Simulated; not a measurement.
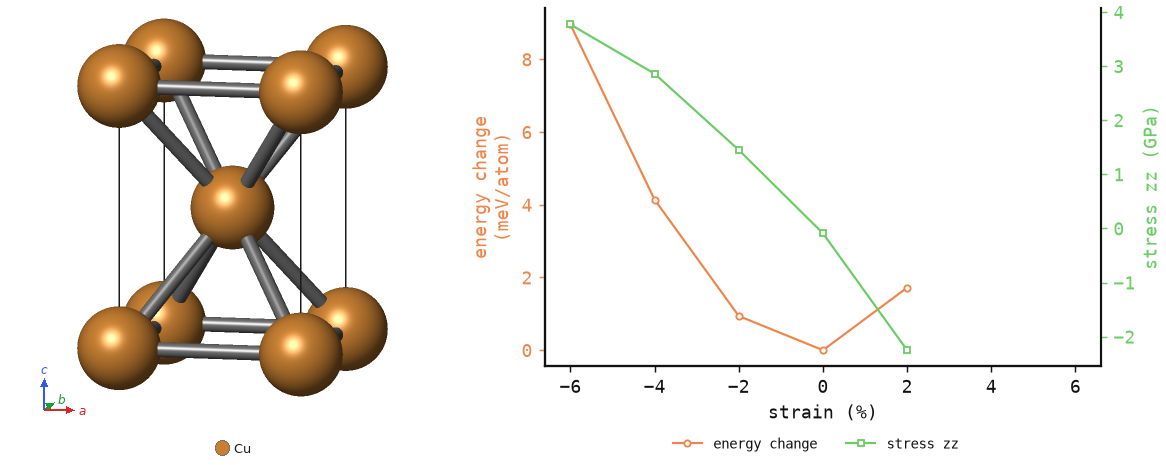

The picture above shows the energy change and stress zz against strain for Cu, space group Fm-3m (No. 225). The cell is drawn beside the plot.

Cell as given: a = 2.520 Å, b = 2.520 Å, c = 3.563 Å, α = 90.00°, β = 90.00°, γ = 90.00°; 2 atoms.

Calculation: energy, stress and cell of a relaxed crystal along a series of strains, atoms and what the cell freedom names relaxed within the symmetry; stress is positive in compression; plane waves with PAW datasets, Γ-centred k mesh; energies extrapolated to zero smearing. Level: PBEsol, no spin polarisation.

- wave cutoff: 420 eV
- k mesh: 20×20×14
- occupations: Gaussian
- smearing width: 0.1 eV
- strain kind: uniaxial along c
- cell freedom: lengths a and b free, angles held

The points at strain 4 % and 6 % are left out of the plot. What values does the calculation give there?

| strain (%) | energy change (meV/atom) | stress zz (GPa) |
| --- | --- | --- |
| 4 | 6.30 | −4.23 |
| 6 | 13.61 | −6.46 |

Caveats: given cell holds a small stress on this mesh.

Wall-clock times with 2 atoms in the input: PBEsol single point, 13 s; PBEsol cell relaxation (6 runs), 63 s to 1.8 min each. They ran on one thread of Arm Neoverse V1. The times give a sense of scale, and aren't a controlled comparison. The hosts were shared, and the program was a development build.
